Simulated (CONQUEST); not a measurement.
# Energy of HfO2 along an even scaling of the cell

System: HfO2 (6 atoms in the cell).
Method: Kohn-Sham DFT of a periodic cell, PBE, PseudoDojo NC LDA, no spin polarisation (CONQUEST 1.3).

The 7 runs differ only in the geometry, by an even scaling of the cell at fixed fractional positions. The structure derives from an entry of the Crystallography Open Database.

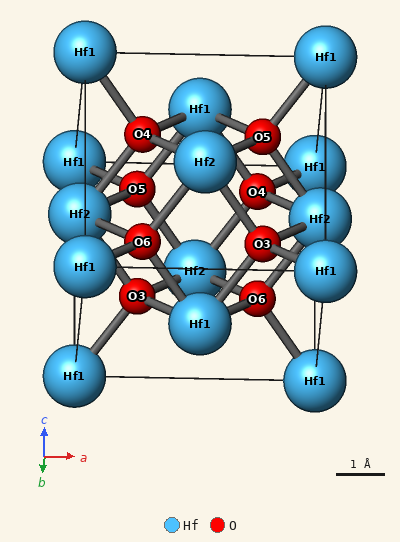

Figure 1. The structure of run 4 (ball-and-stick view of the cell 2 times as large as that of the calculation, set on its symmetry axes, seen at an oblique angle; atoms are numbered from 1 in the order of the input).

## Input of run 4
```
IO.Title HfO2
IO.Coordinates coords.dat
IO.FractionalAtomicCoords T
IO.Iprint 2
IO.Iprint_init 1
General.NumberOfSpecies 2
General.PseudopotentialType hamann
General.FunctionalType 101
General.DifferentFunctional T
AtomMove.TypeOfRun static
AtomMove.FullStress T
Grid.PointsAlongX 60
Grid.PointsAlongY 60
Grid.PointsAlongZ 72
DM.SolutionMethod diagon
Diag.MPMesh T
Diag.GammaCentred T
Diag.MPMeshX 7
Diag.MPMeshY 7
Diag.MPMeshZ 5
Diag.kT 0.00099223
minE.SCTolerance 1e-6
SC.MaxIters 100
IO.AtomChargeOutput T
General.PartitionMethod Hilbert
%block ChemicalSpeciesLabel
1 178.490 Hf
2 16.000 O
%endblock
```

Command:
```bash
Conquest
```

Lattice vectors (Å) and fractional positions of run 4:
```
   3.616851    0.000000    0.000000
   0.000000    3.616851    0.000000
   0.000000    0.000000    5.115000
Hf  0.000000  0.000000  0.000000
Hf  0.500000  0.500000  0.500000
O   0.000000  0.500000  0.250000
O   0.500000  0.000000  0.750000
O   0.000000  0.500000  0.750000
O   0.500000  0.000000  0.250000
```

Run 3 has the same physical settings and fractional positions; its lattice vectors (Å) are:
```
   3.592576    0.000000    0.000000
   0.000000    3.592576    0.000000
   0.000000    0.000000    5.080670
```

## Results, with one run withheld

| run | volume per atom (Å³) | free energy per atom, from the lowest run given (meV) | pressure (GPa) | gap on the mesh (eV) |
| --- | --- | --- | --- | --- |
| 1 | 10.483 | 5.56 | 7.05 | 2.72 |
| 2 | 10.706 | 0.00 | 0.82 | 2.68 |
| 3 | 10.929 | ? | ? | ? |
| 4 | 11.152 | 12.60 | −9.15 | 2.59 |
| 5 | 11.375 | 28.96 | −13.96 | 2.55 |
| 6 | 11.598 | 51.18 | −17.81 | 2.51 |
| 7 | 11.821 | 78.01 | −20.99 | 2.47 |

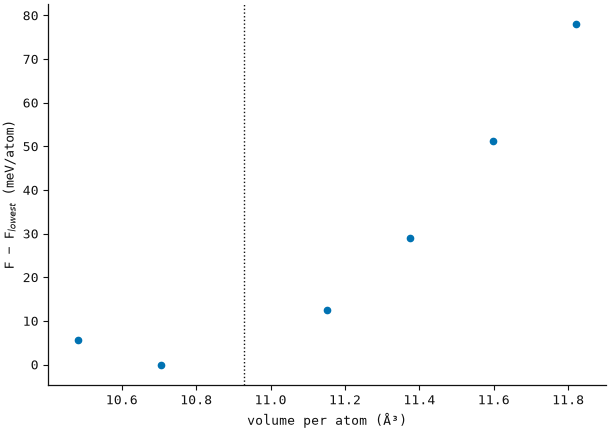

Figure 2. Free energy per atom of the runs given; the dotted line marks run 3.

Estimate the energy of run 3 from the others.

A cubic polynomial in V^(−2/3) (the Birch–Murnaghan form), fitted to the 6 runs given, misses them by at most 0.11 meV per atom. With x = V^(−2/3) − 0.20009 Å⁻², it reads F = 13.897 − 5231.1 x + 4.793e+05 x² + 1.4745e+06 x³ (meV per atom). At run 3 it gives 2.64 meV per atom, and the run itself gives 2.95. The slope of the fit gives a pressure −dF/dV of −4.66 GPa there, and the run prints −4.67 GPa. The fit has its minimum at 10.741 Å³ per atom, where V d²F/dV² gives 281 GPa: the bulk modulus at this level, since symmetry fixes the shape and the positions. The gap on the mesh goes, without turning, from 2.72 eV in run 1 to 2.47 eV in run 7; run 3 has 2.63 eV. These are gaps of this functional on this mesh, which can miss the band edges; they aren't the measured gap.

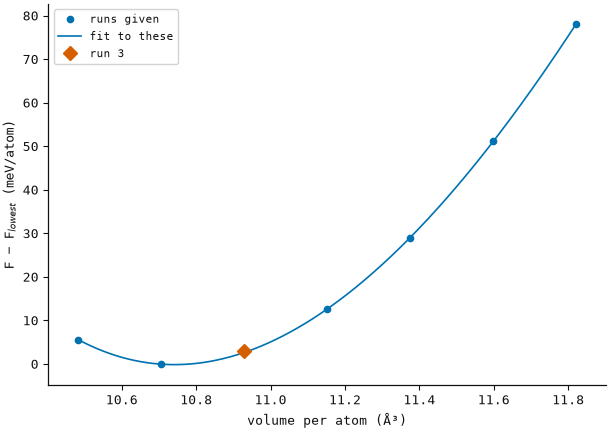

Figure 3. The fit and the withheld run.

## Some lines of the output (run 3)
```
[...]
      Using Fermi-Dirac smearing
          DFT Total Energy                 :      -179.171396025113381 Ha
          DFT Total Energy                 :      -179.685171003865946 Ha
          DFT Total Energy                 :      -179.745825430621949 Ha
          DFT Total Energy                 :      -179.744301630902129 Ha
          DFT Total Energy                 :      -179.748470504030934 Ha
          DFT Total Energy                 :      -179.748471367229882 Ha
          DFT Total Energy                 :      -179.748471403138041 Ha
      |* DFT total energy        =      -179.748471403138041 Ha
    force: Average pressure:     -4.66596482 GPa
```

Notes: Settings noted for this run: volume scaled by 1.0. Also noted for this run: read_and_write: Functional in input file differs to pseudopotential but proceeding: 101 -1012. Points of doubt noted for this run: potential of other functional; small atomic basis. Spin–orbit coupling is left out, which matters for Hf. With a small basis of atomic orbitals these values can differ much from converged plane-wave results.

Cost: 7 timed runs behind this (PBE equation of state) took 29 to 33 s of wall time each (median 31 s), on one thread of AMD EPYC 9R45 (Zen 5). The hosts were shared, so the times are rough.
